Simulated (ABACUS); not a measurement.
## Geometry relaxation of SiC (part 2 of 3)

SiC (F-43m, 2 atoms in the cell); Kohn-Sham DFT of a periodic cell, LDA, PseudoDojo NC SR 0.4.1 LDA stringent, no spin polarisation (ABACUS 3.10.1); cutoff 1360.57 eV, 9×9×9 k-mesh, fermi-dirac of 0.05 eV. The structure derives from an entry of the Crystallography Open Database.

Geometry of the input (Å; fractional positions):
```
-2.1790  0.0000  2.1790
0.0000  2.1790  2.1790
-2.1790  2.1790  0.0000
Si 0.0000  0.0000  0.0000
C  0.2500  0.2500  0.2500
```

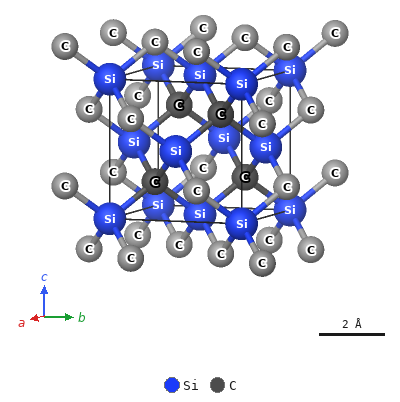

Fig. 1: The starting structure (ball-and-stick view of the cell 4 times as large as that of the calculation, set on its symmetry axes, seen slightly off an axis; neighbours outside the cell are drawn fainter).

### Output, continued
```
----------------------------------------------------------
 E_KohnSham     -20.6113025949       -280.4311584929
 E_Harris       -20.6112626795       -280.4306154157
 E_Fermi        0.7356492786         10.0090219180
----------------------------------------------------------

 LCAO ALGORITHM --------------- ION=   1  ELEC=   7--------------------------------

 Density error is 1.38113384253e-06
----------------------------------------------------------
     Energy           Rydberg                 eV
----------------------------------------------------------
 E_KohnSham     -20.6113025950       -280.4311584946
 E_Harris       -20.6113091519       -280.4312477060
 E_Fermi        0.7356534834         10.0090791284
----------------------------------------------------------

 LCAO ALGORITHM --------------- ION=   1  ELEC=   8--------------------------------

 Density error is 2.07762852925e-07
----------------------------------------------------------
     Energy           Rydberg                 eV
----------------------------------------------------------
 E_KohnSham     -20.6113025950       -280.4311584946
 E_Harris       -20.6113028318       -280.4311617154
 E_Fermi        0.7356529973         10.0090725138
----------------------------------------------------------

 LCAO ALGORITHM --------------- ION=   1  ELEC=   9--------------------------------

 Density error is 5.61636271155e-09
----------------------------------------------------------
     Energy           Rydberg                 eV
----------------------------------------------------------
 E_KohnSham     -20.6113025950       -280.4311584946
 E_KS(sigma->0) -20.6113025947       -280.4311584898
 E_Harris       -20.6113025858       -280.4311583694
 E_band         1.9905845617         27.0832923898
 E_one_elec     5.5890895469         76.0434644699
 E_Hartree      2.2807637390         31.0313826425
 E_xc           -7.5499341110        -102.7221234336
 E_Ewald        -20.9312217693       -284.7838821638
 E_entropy(-TS) -0.0000000007        -0.0000000096
 E_descf        0.0000000000         0.0000000000
 E_exx          0.0000000000         0.0000000000
 E_Fermi        0.7356529775         10.0090722453
----------------------------------------------------------

 charge density convergence is achieved
 final etot is -280.43115849 eV
 EFERMI = 10.009072245 eV

 STATE ENERGY(eV) AND OCCUPATIONS    NSPIN == 1
[... levels at 35 further k points ...]

 correction force for each atom along direction 1 is 0.00612629
 correction force for each atom along direction 2 is 0.00384897
 correction force for each atom along direction 3 is -0.00913453
------------------------------------------------------------------------------------------
 TOTAL-FORCE (eV/Angstrom)
------------------------------------------------------------------------------------------
                       Si1         0.0000000000         0.0000000000         0.0000000000
                        C1         0.0000000000         0.0000000000         0.0000000000
------------------------------------------------------------------------------------------

----------------------------------------------------------------
 TOTAL-STRESS (KBAR)
----------------------------------------------------------------
        -9.0471777317         0.0000000000        -0.0000000000
         0.0000000000        -9.0471777317        -0.0000000000
         0.0000000000        -0.0000000000        -9.0471777317
----------------------------------------------------------------
 TOTAL-PRESSURE: -9.047178 KBAR

 Largest gradient in force is 0.000000 eV/A.
 Threshold is 0.020000 eV/A.

 Largest gradient in stress is 9.047178 kbar.
 Threshold is 1.000000 kbar.

 Relaxation is not converged yet!
DIRECT COORDINATES
    atom                   x                   y                   z     mag                  vx                  vy                  vz
taud_Si1            0.0000000000        0.0000000000        0.0000000000  0.0000        0.0000000000        0.0000000000        0.0000000000
taud_C1            0.2500000000        0.2500000000        0.2500000000  0.0000        0.0000000000        0.0000000000        0.0000000000

                          Volume (Bohr^3) = 138.416188
                             Volume (A^3) = 20.511138

 Lattice vectors: (Cartesian coordinate: in unit of a_0)
            -0.498539           -0.000000           +0.498539
            +0.000000           +0.498539           +0.498539
            -0.498539           +0.498539           +0.000000
 Reciprocal vectors: (Cartesian coordinate: in unit of 2 pi/a_0)
            -1.002930           -1.002930           +1.002930
            +1.002930           +1.002930           +1.002930
            -1.002930           +1.002930           -1.002930

 -------------------------------------------
 STEP OF RELAXATION : 2
 -------------------------------------------

[... set-up of the moved cell ...]

 LCAO ALGORITHM --------------- ION=   2  ELEC=   1--------------------------------

 Density error is 0.001587140691
----------------------------------------------------------
     Energy           Rydberg                 eV
----------------------------------------------------------
 E_KohnSham     -20.6112929794       -280.4310276674
 E_Harris       -20.6029036311       -280.3168847278
 E_Fermi        0.7430757925         10.1100648242
----------------------------------------------------------

[... 4 further cycles ...]
 LCAO ALGORITHM --------------- ION=   2  ELEC=   6--------------------------------

 Density error is 0.000000009172
----------------------------------------------------------
     Energy           Rydberg                 eV
----------------------------------------------------------
 E_KohnSham     -20.6112985463       -280.4311034086
 E_KS(sigma->0) -20.6112985459       -280.4311034036
 E_Harris       -20.6112985198       -280.4311030481
 E_band         2.0419522943         27.7821862471
 E_one_elec     5.6702705374         77.1479885108
 E_Hartree      2.2742272164         30.9424486896
 E_xc           -7.5632535364        -102.9033435131
 E_Ewald        -20.9925427630       -285.6181970859
 E_entropy(-TS) -0.0000000007        -0.0000000100
 E_descf        0.0000000000         0.0000000000
 E_exx          0.0000000000         0.0000000000
 E_Fermi        0.7436263259         10.1175552151
----------------------------------------------------------

 charge density convergence is achieved
 final etot is -280.43110340859 eV
 EFERMI = 10.11755521505 eV

 STATE ENERGY(eV) AND OCCUPATIONS    NSPIN == 1
[... levels at 35 further k points ...]

 correction force for each atom along direction 1 is 0.006165
 correction force for each atom along direction 2 is 0.003616
 correction force for each atom along direction 3 is -0.009347
------------------------------------------------------------------------------------------
 TOTAL-FORCE (eV/Angstrom)
------------------------------------------------------------------------------------------
                       Si1         0.0000000000         0.0000000000         0.0000000000
                        C1         0.0000000000         0.0000000000         0.0000000000
------------------------------------------------------------------------------------------

----------------------------------------------------------------
 TOTAL-STRESS (KBAR)
----------------------------------------------------------------
        10.0252011475        -0.0000000000        -0.0000000000
         0.0000000000        10.0252011475         0.0000000000
        -0.0000000000         0.0000000000        10.0252011475
----------------------------------------------------------------
 TOTAL-PRESSURE: 10.025201 KBAR

 Largest gradient in force is 0.000000 eV/A.
 Threshold is 0.020000 eV/A.

 Largest gradient in stress is 10.025201 kbar.
 Threshold is 1.000000 kbar.

 Relaxation is not converged yet!
DIRECT COORDINATES
    atom                   x                   y                   z     mag                  vx                  vy                  vz
taud_Si1            0.0000000000        0.0000000000        0.0000000000  0.0000        0.0000000000        0.0000000000        0.0000000000
taud_C1            0.2500000000        0.2500000000        0.2500000000  0.0000        0.0000000000        0.0000000000        0.0000000000

                          Volume (Bohr^3) = 139.057950
                             Volume (A^3) = 20.606238

 Lattice vectors: (Cartesian coordinate: in unit of a_0)
            -0.499309           -0.000000           +0.499309
            +0.000000           +0.499309           +0.499309
            -0.499309           +0.499309           +0.000000
 Reciprocal vectors: (Cartesian coordinate: in unit of 2 pi/a_0)
            -1.001384           -1.001384           +1.001384
            +1.001384           +1.001384           +1.001384
            -1.001384           +1.001384           -1.001384

 -------------------------------------------
 STEP OF RELAXATION : 3
 -------------------------------------------

[... set-up of the moved cell ...]

 LCAO ALGORITHM --------------- ION=   3  ELEC=   1--------------------------------

 Density error is 0.002426230328
----------------------------------------------------------
     Energy           Rydberg                 eV
----------------------------------------------------------
 E_KohnSham     -20.6113069233       -280.4312173840
 E_Harris       -20.6241803661       -280.6063695582
 E_Fermi        0.7402400614         10.0714827227
----------------------------------------------------------

[... 4 further cycles ...]
 LCAO ALGORITHM --------------- ION=   3  ELEC=   6--------------------------------

 Density error is 0.000000019199
----------------------------------------------------------
     Energy           Rydberg                 eV
----------------------------------------------------------
 E_KohnSham     -20.6113199406       -280.4313944936
 E_KS(sigma->0) -20.6113199403       -280.4313944887
 E_Harris       -20.6113198646       -280.4313934591
 E_band         2.0148331810         27.4132117815
 E_one_elec     5.6274345767         76.5651753658
 E_Hartree      2.2776689259         30.9892755495
 E_xc           -7.5562244903        -102.8077084356
 E_Ewald        -20.9601989522       -285.1781369635
 E_entropy(-TS) -0.0000000007        -0.0000000098
 E_descf        0.0000000000         0.0000000000
 E_exx          0.0000000000         0.0000000000
 E_Fermi        0.7394011009         10.0600680791
----------------------------------------------------------

 charge density convergence is achieved
 final etot is -280.43139449364 eV
 EFERMI = 10.06006807914 eV

 STATE ENERGY(eV) AND OCCUPATIONS    NSPIN == 1
 1/35 kpoint (Cartesian) = 0.00000 0.00000 0.00000 (617 pws)
       1      -5.966647       0.002743
       2       9.322008       0.002743
       3       9.322008       0.002743
       4       9.322008       0.002743
       5      16.524526       0.000000
       6      16.524526       0.000000
       7      16.524526       0.000000
       8      16.625994       0.000000

 2/35 kpoint (Cartesian) = -0.11126 0.11126 0.11126 (595 pws)
       1      -5.742289       0.021948
       2       8.114519       0.021948
       3       9.162814       0.021948
       4       9.162814       0.021948
       5      16.239487       0.000000
       6      16.824295       0.000000
       7      16.824295       0.000000
       8      17.513358       0.000000

 3/35 kpoint (Cartesian) = -0.22253 0.22253 0.22253 (585 pws)
       1      -5.057906       0.021948
       2       5.672731       0.021948
       3       8.810315       0.021948
       4       8.810315       0.021948
       5      15.632995       0.000000
       6      17.184887       0.000000
       7      17.184887       0.000000
       8      19.032115       0.000000

 4/35 kpoint (Cartesian) = -0.33379 0.33379 0.33379 (583 pws)
       1      -3.948409       0.021948
       2       3.118674       0.021948
       3       8.469709       0.021948
       4       8.469709       0.021948
       5      15.129278       0.000000
       6      16.903446       0.000000
       7      16.903446       0.000000
       8      20.100135       0.000000

 5/35 kpoint (Cartesian) = -0.44506 0.44506 0.44506 (576 pws)
       1      -2.690556       0.021948
       2       1.082129       0.021948
       3       8.272889       0.021948
       4       8.272889       0.021948
       5      14.866681       0.000000
       6      16.536063       0.000000
       7      16.536063       0.000000
       8      20.407368       0.000000

 6/35 kpoint (Cartesian) = 0.00000 0.00000 0.22253 (597 pws)
       1      -5.664267       0.016461
       2       8.457916       0.016461
       3       8.738632       0.016461
       4       8.738632       0.016461
       5      15.679268       0.000000
       6      17.348519       0.000000
       7      17.404894       0.000000
       8      17.404894       0.000000

[... levels at 29 further k points ...]

 correction force for each atom along direction 1 is 0.006145
 correction force for each atom along direction 2 is 0.003739
 correction force for each atom along direction 3 is -0.009235
------------------------------------------------------------------------------------------
 TOTAL-FORCE (eV/Angstrom)
------------------------------------------------------------------------------------------
                       Si1         0.0000000000         0.0000000000         0.0000000000
                        C1         0.0000000000         0.0000000000         0.0000000000
------------------------------------------------------------------------------------------

----------------------------------------------------------------
 TOTAL-STRESS (KBAR)
----------------------------------------------------------------
        -0.1116760030         0.0000000000        -0.0000000000
         0.0000000000        -0.1116760030        -0.0000000000
        -0.0000000000        -0.0000000000        -0.1116760030
----------------------------------------------------------------
 TOTAL-PRESSURE: -0.111676 KBAR

 Largest gradient in force is 0.000000 eV/A.
 Threshold is 0.020000 eV/A.

 Largest gradient in stress is 0.111676 kbar.
 Threshold is 1.000000 kbar.

 Relaxation is converged!

 --------------------------------------------
 !FINAL_ETOT_IS -280.4313944936405392 eV
 --------------------------------------------
```

### Standard output
```
ABACUS v3.10.1

               Atomic-orbital Based Ab-initio Computation at UStc

 dft_functional readin is: pz
 dft_functional in pseudopot file is: SLAPWNOGXNOGC
 Please make sure this is what you need
 dft_functional readin is: pz
 dft_functional in pseudopot file is: SLAPWNOGXNOGC
 Please make sure this is what you need
 UNIFORM GRID DIM        : 40 * 40 * 40
 UNIFORM GRID DIM(BIG)   : 8 * 8 * 8
 ---------------------------------------------------------
 Cell relaxation calculations
 ---------------------------------------------------------
 SPIN    KPOINTS         PROCESSORS  THREADS     NBASE
 1       35              4           4           26
 ---------------------------------------------------------
 Use Systematically Improvable Atomic bases
 ---------------------------------------------------------
 ELEMENT ORBITALS        NBASE       NATOM       XC
 Si      2s2p1d-7au      13          1
 C       2s2p1d-6au      13          1
 ---------------------------------------------------------
 Initial plane wave basis and FFT box
 ---------------------------------------------------------
 -------------------------------------------
 STEP OF RELAXATION : 1
 -------------------------------------------
 START CHARGE      : atomic
 ITER       ETOT/eV          EDIFF/eV         DRHO
 GV1     -2.78425192e+02   0.00000000e+00   2.7047e-01
 GV2     -2.80185125e+02  -1.75993320e+00   1.1786e-01
 GV3     -2.80430164e+02  -2.45038819e-01   2.4924e-02
 GV4     -2.80431144e+02  -9.80224297e-04   1.1617e-03
 GV5     -2.80431158e+02  -1.40348937e-05   2.6290e-04
 GV6     -2.80431158e+02  -1.64859793e-07   1.4159e-05
 GV7     -2.80431158e+02  -1.62881692e-09   1.3811e-06
 GV8     -2.80431158e+02  -2.79388723e-11   2.0776e-07
 GV9     -2.80431158e+02  -8.70068689e-13   5.6164e-09
----------------------------------------------------------------
 TOTAL-STRESS (KBAR)
----------------------------------------------------------------
        -9.0471777317         0.0000000000        -0.0000000000
         0.0000000000        -9.0471777317        -0.0000000000
         0.0000000000        -0.0000000000        -9.0471777317
----------------------------------------------------------------
 TOTAL-PRESSURE: -9.047178 KBAR

 ETOT DIFF (eV)       : 0.000000
 LARGEST GRAD (eV/A)  : 0.000000
 -------------------------------------------
 STEP OF RELAXATION : 2
 -------------------------------------------
 ITER       ETOT/eV          EDIFF/eV         DRHO
 GV1     -2.80431028e+02   0.00000000e+00   1.5871e-03
 GV2     -2.80431093e+02  -6.50292549e-05   7.0939e-04
 GV3     -2.80431103e+02  -1.06748313e-05   1.2200e-04
 GV4     -2.80431103e+02  -3.69364460e-08   8.6308e-06
 GV5     -2.80431103e+02  -1.20456176e-10   2.7903e-07
 GV6     -2.80431103e+02  -4.83371494e-13   9.1717e-09
----------------------------------------------------------------
 TOTAL-STRESS (KBAR)
----------------------------------------------------------------
        10.0252011475        -0.0000000000        -0.0000000000
         0.0000000000        10.0252011475         0.0000000000
        -0.0000000000         0.0000000000        10.0252011475
----------------------------------------------------------------
 TOTAL-PRESSURE: 10.025201 KBAR

 ETOT DIFF (eV)       : 0.000055
 LARGEST GRAD (eV/A)  : 0.000000
 -------------------------------------------
 STEP OF RELAXATION : 3
 -------------------------------------------
 ITER       ETOT/eV          EDIFF/eV         DRHO
 GV1     -2.80431217e+02   0.00000000e+00   2.4262e-03
 GV2     -2.80431369e+02  -1.51823569e-04   1.0898e-03
 GV3     -2.80431394e+02  -2.51975530e-05   1.8714e-04
 GV4     -2.80431394e+02  -8.83139538e-08   1.3281e-05
 GV5     -2.80431394e+02  -2.35256906e-10   4.0845e-07
 GV6     -2.80431394e+02  -5.80045793e-13   1.9199e-08
----------------------------------------------------------------
 TOTAL-STRESS (KBAR)
----------------------------------------------------------------
        -0.1116760030         0.0000000000        -0.0000000000
         0.0000000000        -0.1116760030        -0.0000000000
        -0.0000000000        -0.0000000000        -0.1116760030
----------------------------------------------------------------
 TOTAL-PRESSURE: -0.111676 KBAR

 ETOT DIFF (eV)       : -0.000291
 LARGEST GRAD (eV/A)  : 0.000000
```

Hardware: 4 MPI ranks of Intel Xeon Platinum 8488C (Sapphire Rapids). The host was shared with other jobs.
